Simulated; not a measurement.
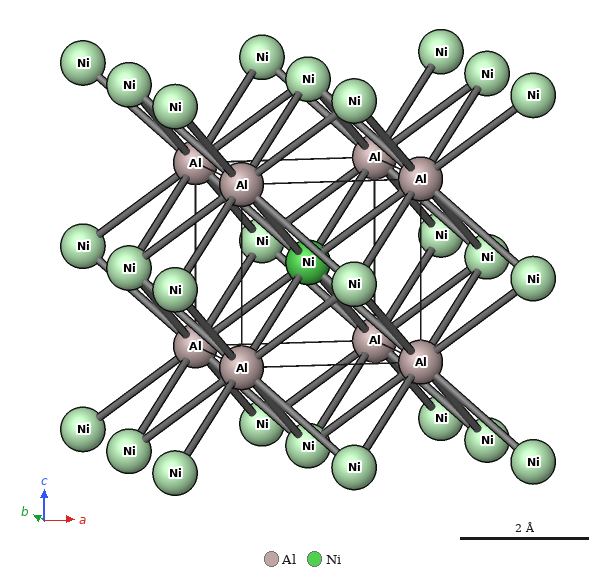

Ball-and-stick representation of a periodic structure, projected slightly off an axis. The frame is the unit cell; atoms at its boundary are shown with their periodic copies. Every bond is drawn to its end, so some atoms lie outside the box, in fainter colours.

AlNi, a = 2.894 Å, b = 2.894 Å, c = 2.890 Å, α = 90.00°, β = 90.00°, γ = 90.00°. Within 0.01 Å the space group is Pm-3m (No. 221), primitive cubic: caesium chloride (CsCl, B2) type. Provenance: a structure listed in the Materials Project. Earlier steps of the study may have refined or changed the cell and positions. It was run through an electronic-structure code as a DFT input.

This one geometry was computed with an electronic-structure code (DFT, plane waves, PAW) at three levels of theory: r2SCAN, LDA and PBE.

> Which level gives the highest pressure at this volume, and what does that say about its equilibrium volume?

Highest: PBE (0.0 GPa), which points to the largest equilibrium volume. Lowest, with the smallest volume: LDA (-10.3 GPa). Levels within 0.5 GPa of each other can't be told apart.

> How does the band gap change with the level of theory?

All levels give a metal.

> Collect the results in a table.

| level | cutoff (eV) | k-mesh of the run's cell | gap (eV) | pressure (GPa) |
| --- | --- | --- | --- | --- |
| r2SCAN | 500 | 20×20×18 | metal | -5.1 |
| LDA | 420 | 20×20×18 | metal | -10.3 |
| PBE | 420 | 20×20×18 | metal | 0.0 |

Gaps are taken on the k-mesh, the band path or extra points of each run.

Wall time of the runs with 2 atoms in the input: PBE single point, 44 s; LDA single point, 53 s; r2SCAN single point, 81 s. They ran on one thread of Intel Xeon at 2.7 GHz. Launch command: `dft run input.yaml --threads 1 --pin off --max-ram 2560MiB --backend cpu --events-out ev --progress --plain --runs-dir out`. This isn't a like-for-like benchmark. The hosts were shared, and the program was a development build.
